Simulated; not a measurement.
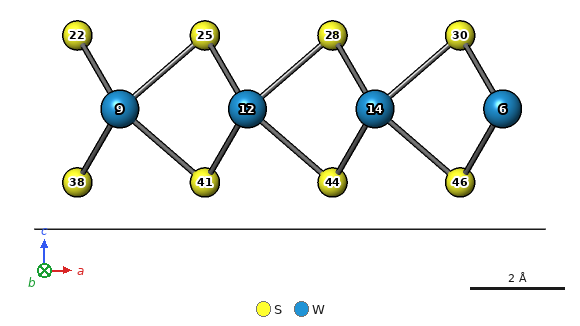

A defect cell of composition W5S11, before the relaxation. The picture is a ball-and-stick view of the cell of the calculation, outlined in the plane, without the vacuum, seen along the b axis.

Case: S on a W site (c), charge +0, atoms relaxed at the host's cell.

Method: DFT PBE+D3(BJ), scalar-relativistic, plane waves, PAW.

Settings: plane-wave cutoff 420 eV; k-point mesh 2 × 2 × 2; occupations gaussian; smearing width 0.01 eV; no spin polarisation; atoms relaxed in a fixed cell; force threshold 0.025 eV/Å; at most 45 steps.

```
CELL_PARAMETERS angstrom
12.63887 0.00000 0.00000
-6.31943 -10.94558 0.00000
0.00000 0.00000 -16.93947
ATOMIC_POSITIONS crystal
S 0.91667 0.58333 0.00000
W 0.16667 0.58333 0.00000
W 0.91667 0.33333 0.00000
W 0.41667 0.58333 0.00000
W 0.16667 0.33333 0.00000
W 0.91667 0.08333 0.00000
W 0.66667 0.58333 0.00000
W 0.41667 0.33333 0.00000
W 0.16667 0.08333 0.00000
W 0.91667 0.83333 0.00000
W 0.66667 0.33333 0.00000
W 0.41667 0.08333 0.00000
W 0.16667 0.83333 0.00000
W 0.66667 0.08333 0.00000
W 0.41667 0.83333 0.00000
W 0.66667 0.83333 0.00000
S 0.08333 0.66667 0.09304
S 0.33333 0.66667 0.09304
S 0.08333 0.41667 0.09304
S 0.58333 0.66667 0.09304
S 0.33333 0.41667 0.09304
S 0.08333 0.16667 0.09304
S 0.83333 0.66667 0.09304
S 0.58333 0.41667 0.09304
S 0.33333 0.16667 0.09304
S 0.08333 0.91667 0.09304
S 0.83333 0.41667 0.09304
S 0.58333 0.16667 0.09304
S 0.33333 0.91667 0.09304
S 0.83333 0.16667 0.09304
S 0.58333 0.91667 0.09304
S 0.83333 0.91667 0.09304
S 0.08333 0.66667 0.90696
S 0.33333 0.66667 0.90696
S 0.08333 0.41667 0.90696
S 0.58333 0.66667 0.90696
S 0.33333 0.41667 0.90696
S 0.08333 0.16667 0.90696
S 0.83333 0.66667 0.90696
S 0.58333 0.41667 0.90696
S 0.33333 0.16667 0.90696
S 0.08333 0.91667 0.90696
S 0.83333 0.41667 0.90696
S 0.58333 0.16667 0.90696
S 0.33333 0.91667 0.90696
S 0.83333 0.16667 0.90696
S 0.58333 0.91667 0.90696
S 0.83333 0.91667 0.90696
```

What does the optimiser find from here?

The largest moves relative to the structure's centre, 0.076 Å, are those of S17, S23, S27, S33, S39 and S43. S17 goes at 11° to the normal (−c side). Largest moves by element: S 0.076 Å, W 0.061 Å. The cell stays as it was. Some distances before and after: W11–W12 3.160 → 3.099 Å, W10–W13 3.160 → 3.220 Å, S1–S17 2.411 → 2.374 Å, W10–W16 3.160 → 3.134 Å. Bond angles that change, for instance: S27–W3–S43 81.6° → 77.5°, S17–S1–S33 81.6° → 78.5°, S1–S17–W2 81.9° → 84.9°. The energy falls by 0.307 eV per cell of the calculation in 3 accepted moves (5 points after the start). The largest force component goes from 0.71 to 0.015 eV/Å. The line search rejected the trial step at point 1 of the run, counted from 0. 1 step only repeated the SCF at the same geometry.

Step by step:

```csv
step,"E − E(0), meV/atom","largest force component, eV/Å",note
0,0.00,0.7054,
1,20.40,1.5740,rejected
2,-5.97,0.1603,
3,-6.18,0.1182,
4,-6.40,0.0150,
5,-6.40,0.0150,"same geometry, SCF repeated"
```

The end point in the same view:

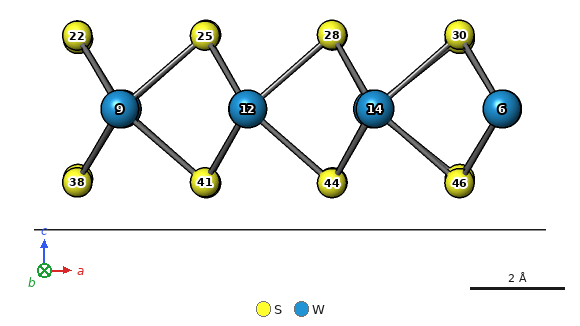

Time and hardware: a run of the PBE+D3(BJ) relaxation behind this (48 atoms in its input) needed 7.5 min of wall time on 4 threads of Arm Neoverse V1, with a peak memory of 4 GiB. Launch command: `dft run input.yaml --threads 4 --pin off --max-ram 6144MiB --backend cpu --events-out ev --progress --plain --runs-dir out`. The machine was shared, so the time is rough. The program was a development build.
